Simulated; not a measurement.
# Calculations on SiNi

Part 1: Scan

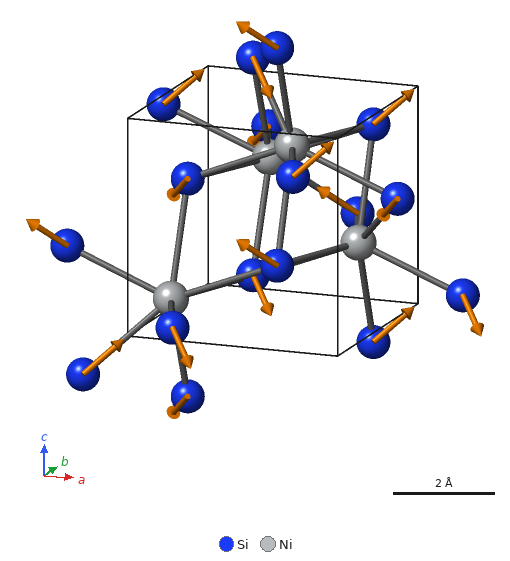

A scan of a crystal of SiNi (P2_13): a normal mode at the zone centre is frozen in with the cell fixed, the amplitude being the largest displacement of an atom. The picture shows the reference cell. The orange arrows give the direction of positive displacement. A ball-and-stick model of the cell of the calculation, seen slightly off an axis.

The calculation used an electronic-structure code, DFT PBEsol, scalar-relativistic, plane waves, PAW. (plane-wave cutoff 420 eV; k-point mesh 10 × 10 × 10; occupations gaussian; smearing width 0.15 eV; no spin polarisation). Energies (free energies at the smearing named) are counted from the relaxed crystal.

```xyz
8
Lattice="4.4680 0.0000 0.0000 0.0000 4.4680 0.0000 0.0000 0.0000 4.4680" Properties=species:S:1:pos:R:3 pbc="T T T"
Si    3.7820    3.7820    3.7820
Si    2.9200    0.6860    1.5480
Si    1.5480    2.9200    0.6860
Si    0.6860    1.5480    2.9200
Ni    0.6657    0.6657    0.6657
Ni    1.5683    3.8023    2.8997
Ni    2.8997    1.5683    3.8023
Ni    3.8023    2.8997    1.5683
```

Predict the energy profile (the amplitude: −0.200, −0.150, −0.100, −0.050, 0.000, 0.050, 0.100, 0.150, 0.175, 0.200 Å).

| largest displacement (Å) | energy change (meV/cell) |
| --- | --- |
| −0.200 | 868 |
| −0.150 | 487 |
| −0.100 | 216 |
| −0.050 | 54 |
| 0.000 | 0 |
| 0.050 | 55 |
| 0.100 | 222 |
| 0.150 | 508 |
| 0.175 | 697 |
| 0.200 | 921 |

The harmonic wavenumber of the mode is 324 cm⁻¹, a stable vibration. The lowest computed point lies at the amplitude 0.00 Å (0 meV/cell). The end points stand at 868 meV/cell (−0.20 Å) and 921 meV/cell (0.20 Å). The well is nearly symmetric. At the highest point the shortest interatomic distance is 2.13 Å, against 2.34 Å in the reference. The distortion keeps the space group P2_13.

As a plot:

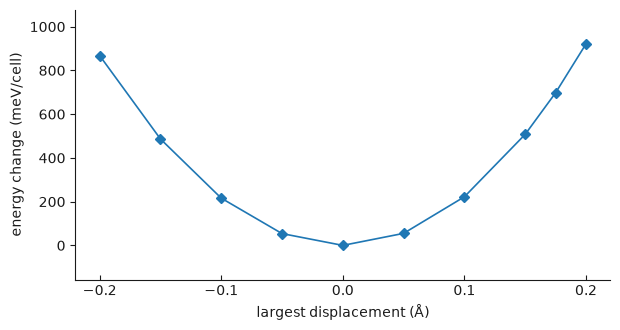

Limits of the set-up: an element that often carries a moment was run without spin polarisation.

Part 2: Scan

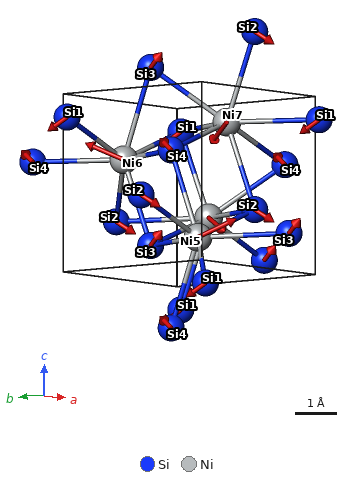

A scan of crystalline SiNi (P2_13): a normal mode at the zone centre (one arbitrary combination within a set of 2 degenerate modes) is frozen in with the cell fixed, the amplitude being the largest displacement of an atom. The picture shows the reference cell. The red arrows give the direction of positive displacement. Style: ball-and-stick. Shown: the cell of the calculation, from a free direction.

Theory: DFT PBEsol, scalar-relativistic, plane waves, PAW. (plane-wave cutoff 420 eV; k-point mesh 10 × 10 × 10; occupations gaussian; smearing width 0.15 eV; no spin polarisation). Energies (free energies at the smearing named) are counted from the relaxed crystal.

Input
```yaml
crystal:
  lattice:
    - [4.4679770072, 0.0, 0.0]
    - [0.0, 4.4679770072, 0.0]
    - [0.0, 0.0, 4.4679770072]
  atoms:
    - { symbol: Si, position: [0.8464645187, 0.8464645187, 0.8464645187] }
    - { symbol: Si, position: [0.6535354813, 0.1535354813, 0.3464645187] }
    - { symbol: Si, position: [0.3464645187, 0.6535354813, 0.1535354813] }
    - { symbol: Si, position: [0.1535354813, 0.3464645187, 0.6535354813] }
    - { symbol: Ni, position: [0.1489904732, 0.1489904732, 0.1489904732] }
    - { symbol: Ni, position: [0.3510095268, 0.8510095268, 0.6489904732] }
    - { symbol: Ni, position: [0.6489904732, 0.3510095268, 0.8510095268] }
    - { symbol: Ni, position: [0.8510095268, 0.6489904732, 0.3510095268] }
basis:
  ecutwfc: 420
kpoints:
  mp_grid: { grid: [10, 10, 10] }
hamiltonian:
  xc: pbesol
scf:
  occupations: { method: gaussian, width: 0.15 }
output:
  forces: true
  stress: true
  eigenvalues: true
```

Command:
```bash
dft run input.yaml --threads 2 --pin off --max-ram 5120MiB --backend cpu --events-out ev --progress --plain --runs-dir out
```

Question: What energies does the calculation give (the amplitude: −0.200, −0.150, −0.100, −0.050, 0.000, 0.050, 0.100, 0.150, 0.175, 0.200 Å)?

Answer:
```csv
largest displacement (Å),energy change (meV/cell)
−0.200,240.4
−0.150,139.7
−0.100,64.2
−0.050,16.5
0.000,0.0
0.050,17.4
0.100,70.9
0.150,162.1
0.175,222.5
0.200,293.2
```

The harmonic wavenumber of the mode is 116 cm⁻¹, a stable vibration. Of the computed points the lowest is at the amplitude 0.00 Å, 0.0 meV/cell. The well is lopsided: at ±0.200 Å the energy is 1.2 times higher on the positive side. At the highest point the shortest interatomic distance is 2.28 Å, against 2.34 Å in the reference.

Limits of the set-up: an element that often carries a moment was run without spin polarisation.

Part 3: One mode

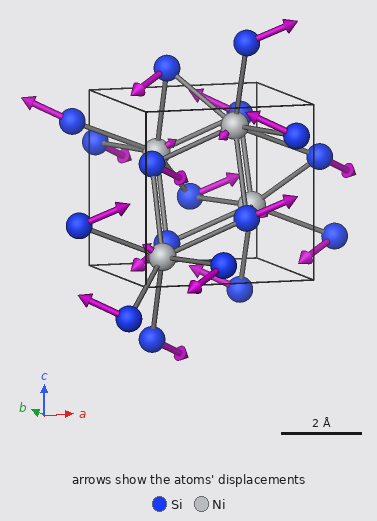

One vibrational mode of crystalline SiNi at the zone centre. The purple arrows are the displacements of the atoms (eigenvector over the root of the mass), of arbitrary overall length and sign. A ball-and-stick model of the cell of the calculation, seen slightly off an axis.

All numbers below come from an electronic-structure code, DFT PBEsol, scalar-relativistic, plane waves, PAW.

Input file:
```yaml
crystal:
  lattice:
    - [4.4679770072, 0.0, 0.0]
    - [0.0, 4.4679770072, 0.0]
    - [0.0, 0.0, 4.4679770072]
  atoms:
    - { symbol: Si, position: [0.8464645187, 0.8464645187, 0.8464645187] }
    - { symbol: Si, position: [0.6535354813, 0.1535354813, 0.3464645187] }
    - { symbol: Si, position: [0.3464645187, 0.6535354813, 0.1535354813] }
    - { symbol: Si, position: [0.1535354813, 0.3464645187, 0.6535354813] }
    - { symbol: Ni, position: [0.1489904732, 0.1489904732, 0.1489904732] }
    - { symbol: Ni, position: [0.3510095268, 0.8510095268, 0.6489904732] }
    - { symbol: Ni, position: [0.6489904732, 0.3510095268, 0.8510095268] }
    - { symbol: Ni, position: [0.8510095268, 0.6489904732, 0.3510095268] }
basis:
  ecutwfc: 420
kpoints:
  mp_grid: { grid: [10, 10, 10] }
hamiltonian:
  xc: pbesol
scf:
  occupations: { method: gaussian, width: 0.15 }
output:
  eigenvalues: true
phonons:
  method: fd
  supercell: [1, 1, 1]
  amplitude: 0.02
  eigenvectors: true
  dielectric: false
```

Run as
```bash
dft run input.yaml --threads 2 --pin off --max-ram 5120MiB --backend cpu --events-out ev --progress --plain --runs-dir out
```

> Give the symmetry, activity and frequency of this mode.

This is the E mode (doubly degenerate; one member of the set is drawn) at 35.0 meV, optical level 6 of 9, counted from below, Raman-active by symmetry. Atoms of one kind move against one another, with no net shift of any sublattice; it stretches the Ni–Si bonds (2.42 Å); the kinetic energy is shared as Si 86 %, Ni 14 %.

Limits of the set-up: an element that often carries a moment was run without spin polarisation.

Wall-clock times, where recorded: PBEsol single point (19 runs, 8 atoms), 13 to 56 s each; PBEsol phonon run, 5.8 min. They ran on 2 threads of virtual AMD Turin (Zen 5). Each time covers all that its run computed. The hosts were shared with other jobs. The program was a development build.
